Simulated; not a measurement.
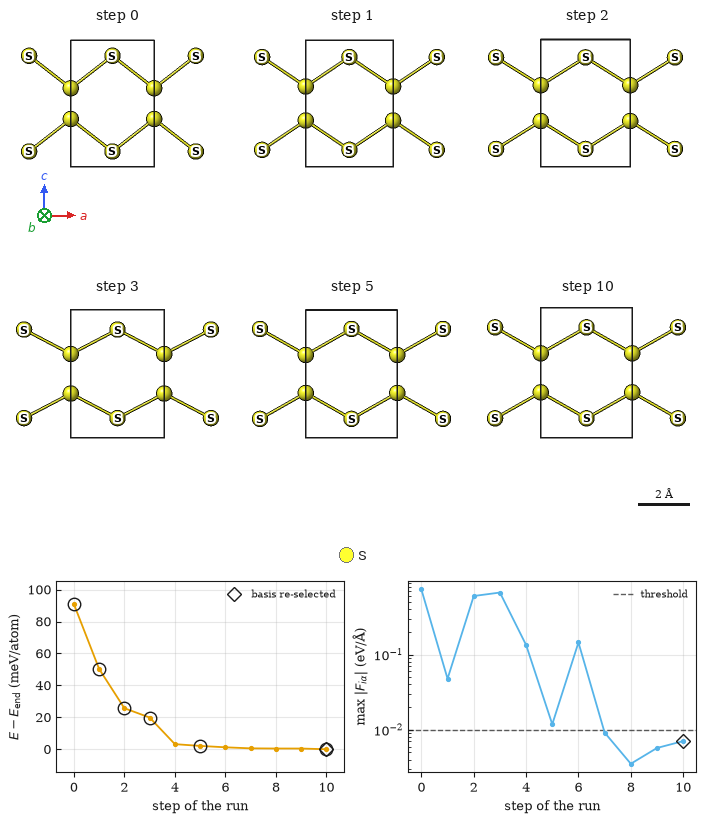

Frames of a relaxation of a crystal of S (a generated structure, set up in Pmna), marked on the history of the run. A ball-and-stick model of the cell of the calculation, seen along the b axis.

Case: P → S on all its sites, cell and atoms relaxed.

All numbers below come from DFT PBE, scalar-relativistic, plane waves, PAW.

The input:
```yaml
crystal:
  lattice:
    - [3.3298237856, 0.0, 0.0]
    - [0.0, 35.3054615836, 0.0]
    - [0.0, 0.0, 5.0511483224]
  atoms:
    - { symbol: S, position: [0.0, 0.9523416337, 0.621667108] }
    - { symbol: S, position: [0.0, 0.0476583663, 0.378332892] }
    - { symbol: S, position: [0.5, 0.0476583663, 0.121667108] }
    - { symbol: S, position: [0.5, 0.9523416337, 0.878332892] }
basis:
  ecutwfc: 420
kpoints:
  mp_grid: { grid: [12, 2, 8] }
hamiltonian:
  xc: pbe
scf:
  occupations: { method: gaussian, width: 0.1 }
output:
  forces: true
  stress: true
  eigenvalues: true
relax:
  adjacent_minimum: "off"
  f_tol: 0.01
  max_steps: 60
  cell: { stress_tol: 0.1 }
```

Launched with:
```bash
dft run input.yaml --threads 1 --pin off --max-ram 2560MiB --backend cpu --events-out ev --progress --plain --runs-dir out
```

Question: What happens along the run?

Answer: The energy falls by 91.0 meV per atom in 9 accepted moves (10 points after the start). Largest force component: 0.73 eV/Å at the start, 0.0071 eV/Å at the end. The pressure goes from 0.13 to 0.01 GPa. The SCF was repeated once at an unchanged geometry on a basis and grid sized afresh for the cell, which shifted the energy by 0.4 meV per atom at most. The largest moves relative to the cell, 0.42 Å, are those of S1, S2, S3 and S4. S1 goes along [0 −1 2]. The volume changes by +13.3 %, with a 3.330 → 3.651 Å (+9.7 %), b 35.305 → 35.502 Å (+0.6 %), c 5.051 → 5.192 Å (+2.8 %). Near-neighbour distances that change, for instance: S1–S4 2.110 → 2.100 Å. Bond angles that change, for instance: S4–S1–S4 104.2° → 120.8°. The space group stays Pmna (No. 53). Energy changes below include the shifts from bases selected anew. From step 0 to 1: S atoms move most (0.19 Å), volume +4.6 %, energy −40.7 meV per atom. From step 1 to 2: S atoms move most (0.19 Å), volume +3.0 %, energy −24.6 meV per atom. From step 2 to 3: S atoms move most (0.13 Å), volume +5.2 %, energy −5.8 meV per atom. From step 3 to 5: S atoms move most (0.04 Å), volume −2.3 %, energy −17.8 meV per atom. From step 5 to 10: S atoms move most (0.24 Å), volume +2.2 %, energy −2.1 meV per atom.

Time and hardware: the PBE cell relaxation behind this (4 atoms in its input) took 6.8 min of wall time on one thread of Intel Xeon Platinum 8488C (Sapphire Rapids), with a peak memory of 1.1 GiB. The host was shared with other jobs. The program was a development build.
